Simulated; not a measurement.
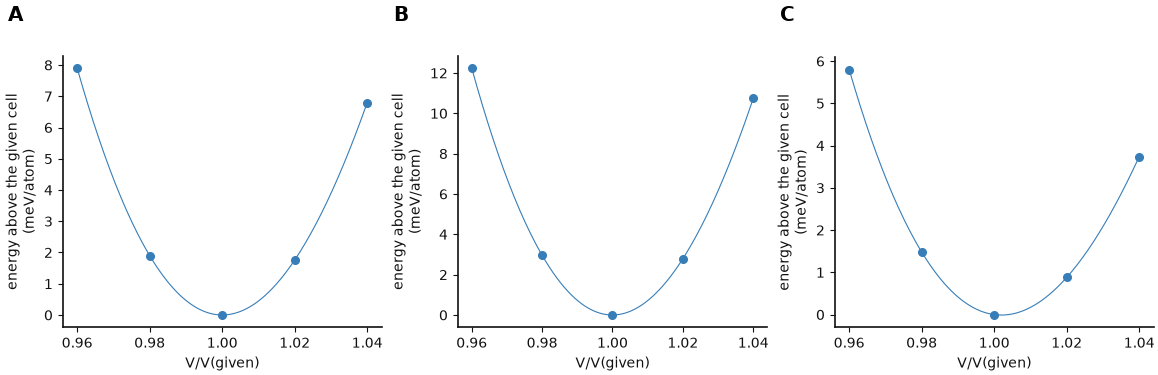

Each panel shows the energy above the given cell against V/V(given) for one of these solids: CdS, F-43m (No. 216), 24.8 Å³/atom; SiC, F-43m (No. 216), 10.2 Å³/atom; ZrS₂, P-3m1 (No. 164), 20.9 Å³/atom.

Calculation: plane-wave density functional theory, PAW datasets, Gaussian smearing 0.05 eV: equation of state, the given zero-pressure cell scaled in volume with shape and atoms relaxed. Level: revPBE with D3(BJ), no spin polarisation. The state reached is without moments.

**Which panel belongs to which solid?**

A is CdS (energy above the given cell from 0.00 meV/atom to 7.90 meV/atom); B is SiC (energy above the given cell from 0.00 meV/atom to 12.24 meV/atom); C is ZrS₂ (energy above the given cell from 0.00 meV/atom to 5.80 meV/atom).

For ZrS₂, limits of the calculation: a gap on the mesh alone may be smaller or close between its points.

Cost: 15 of the runs behind this (inputs of 2 to 3 atoms) needed 0.44 to 3.5 s of wall time each (median 0.8 s), on 4 threads of Arm Neoverse V1. The hosts were shared with other jobs. The program was a development build.
